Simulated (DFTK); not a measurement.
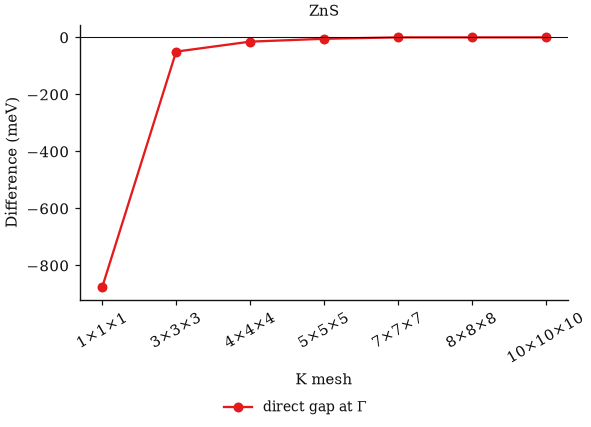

Gaps of zincblende ZnS, space group F-43m (No. 216), 2 atoms in the primitive cell (cubic a = 5.404 Å) as the k mesh is raised, all else fixed. The plot shows differences from the last run. Method: LDA, dojo.nc.sr.lda.v0_4_1.standard.upf (LDA), no spin polarisation, no spin-orbit coupling, 980 eV cutoff, Fermi-Dirac smearing of 0.1 eV (DFTK).

Q: How well are these gaps converged with the k mesh?

A: The direct gap at Γ starts −876 meV from the last run and stays within 10 meV of it from 5×5×5 on.

```
  k mesh  direct gap at Γ (eV)
   1×1×1                 0.982
   3×3×3                 1.808
   4×4×4                 1.843
   5×5×5                 1.853
   7×7×7                 1.858
   8×8×8                 1.858
10×10×10                 1.858
```

LDA, GGA and most meta-GGA functionals understate gaps.

Time and hardware: 7 timed runs behind this took 8.9 s to 2.5 min of wall time each (median 34 s), on one thread of Intel Xeon Platinum 8488C (Sapphire Rapids). Launch command: `julia --threads=1 run.jl`. The hosts were shared, so the times are rough.
